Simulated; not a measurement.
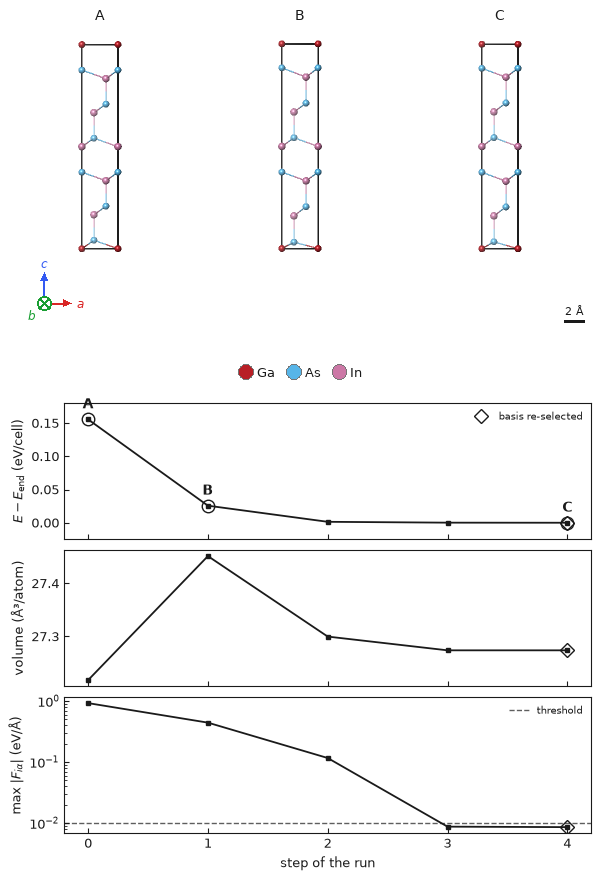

Frames of a relaxation of solid In₅GaAs₆ (set up in P3m1), marked on the history of the run. The picture is a ball-and-stick view of the cell of the calculation, seen along the b axis.

Case: superlattice of 1 and 5 planes along [1 1 1].

These are results of DFT PBEsol, scalar-relativistic, plane waves, PAW, not measurements.

Input file:
```yaml
crystal:
  lattice:
    - [4.2540132169, 0.0, 0.0]
    - [-2.1270066085, 3.6840835139, 0.0]
    - [0.0, 0.0, 20.8403234811]
  atoms:
    - { symbol: Ga, position: [0.0, 0.0, 0.0] }
    - { symbol: As, position: [0.6666666667, 0.3333333333, 0.2083333333] }
    - { symbol: As, position: [0.3333333333, 0.6666666667, 0.0416666667] }
    - { symbol: In, position: [0.3333333333, 0.6666666667, 0.1666666667] }
    - { symbol: In, position: [0.6666666667, 0.3333333333, 0.3333333333] }
    - { symbol: As, position: [1.0, 0.0, 0.375] }
    - { symbol: In, position: [0.0, 0.0, 0.5] }
    - { symbol: As, position: [0.6666666667, 0.3333333333, 0.7083333333] }
    - { symbol: As, position: [0.3333333333, 0.6666666667, 0.5416666667] }
    - { symbol: In, position: [0.3333333333, 0.6666666667, 0.6666666667] }
    - { symbol: In, position: [0.6666666667, 0.3333333333, 0.8333333333] }
    - { symbol: As, position: [1.0, 0.0, 0.875] }
basis:
  ecutwfc: 420
kpoints:
  mp_grid: { grid: [12, 12, 2] }
hamiltonian:
  xc: pbesol
scf:
  occupations: { method: gaussian, width: 0.1 }
output:
  forces: true
  stress: true
  eigenvalues: true
  populations: true
relax:
  adjacent_minimum: "off"
  f_tol: 0.01
  max_steps: 45
  cell: { stress_tol: 0.05 }
```

Command:
```bash
dft run input.yaml --threads 2 --pin off --max-ram 5120MiB --backend cpu --events-out ev --progress --plain --runs-dir out
```

Question: What happens along the run?

Answer: The energy falls by 0.156 eV per cell of the calculation in 3 accepted moves (4 points after the start). Largest force component: 0.93 eV/Å at the start, 0.0086 eV/Å at the end. Pressure: 0.40 GPa at the start and 0.01 GPa at the end. The SCF was repeated once at an unchanged geometry on a basis and grid sized afresh for the cell, which shifted the energy by 0.1 meV per cell of the calculation at most. The atom that moves furthest relative to the cell is As3 (0.16 Å along −c). Largest moves by element: As 0.16 Å, In 0.12 Å. Ga stays in place. The drawn cell changes as follows: a = b 4.254 → 4.255 Å (0.0 %), c 20.840 → 20.877 Å (+0.2 %); the volume changes by +0.2 %. Near-neighbour distances that change, for instance: Ga1–As12 2.605 → 2.453 Å, Ga1–As3 2.605 → 2.559 Å, As3–In4 2.605 → 2.642 Å, As2–In5 2.605 → 2.629 Å. Among the angles between lasting bonds that change: As3–Ga1–As12 109.5° → 106.3°, Ga1–As3–In4 109.5° → 106.3°, Ga1–As3–Ga1 109.5° → 112.5°. The space group stays P3m1 (No. 156). Energy changes below include the shifts from bases selected anew. From step 0 to 1: As3 moves most (0.20 Å), volume +0.9 %, energy −0.130 eV per cell of the calculation. From step 1 to 4: As3 moves most (0.04 Å), volume −0.6 %, energy −25.7 meV per cell of the calculation.

Run time: the PBEsol cell relaxation behind this (12 atoms in its input) needed 7.6 min of wall time on 2 threads of Arm Neoverse V1, with a peak memory of 1.3 GiB. The host was shared with other jobs. The program was a development build.
